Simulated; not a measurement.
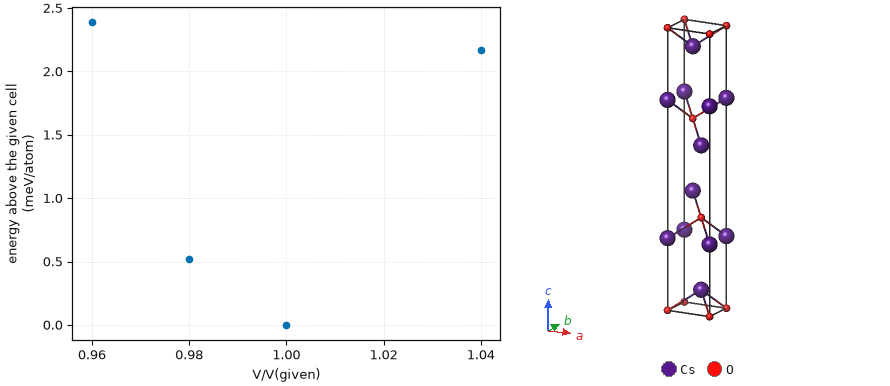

Plotted: energy above the given cell against V/V(given) for Cs₂O, space group R-3m (No. 166). The conventional cell is drawn beside the plot.

Cell as given: a = 6.913 Å, b = 6.913 Å, c = 6.913 Å, α = 34.76°, β = 34.76°, γ = 34.76°; 3 atoms.

Computed with an electronic-structure code: plane-wave density functional theory, PAW datasets, Gaussian smearing 0.05 eV: equation of state, the given zero-pressure cell scaled in volume with shape and atoms relaxed. Level: r2SCAN with rVV10, no spin polarisation. The state reached is without moments.

exact exchange fraction 0; fraction rule fixed; exchange screening 0 1/Å; wave cutoff 500 eV; k mesh 6×6×6.

V(given) is 31.96 Å³/atom.

The point at V/V(given) 1.02 is left out of the plot. What does the calculation give there?

| V/V(given) | energy above the given cell (meV/atom) |
| --- | --- |
| 1.02 | 0.62 |

Limits of the calculation: no spin-orbit coupling, which matters for these elements.

Cost: 5 of the runs behind this (inputs of 3 atoms) took 17 to 19 s of wall time each (median 18 s), on 4 threads of Arm Neoverse V1. The hosts were shared, and the program was a development build.
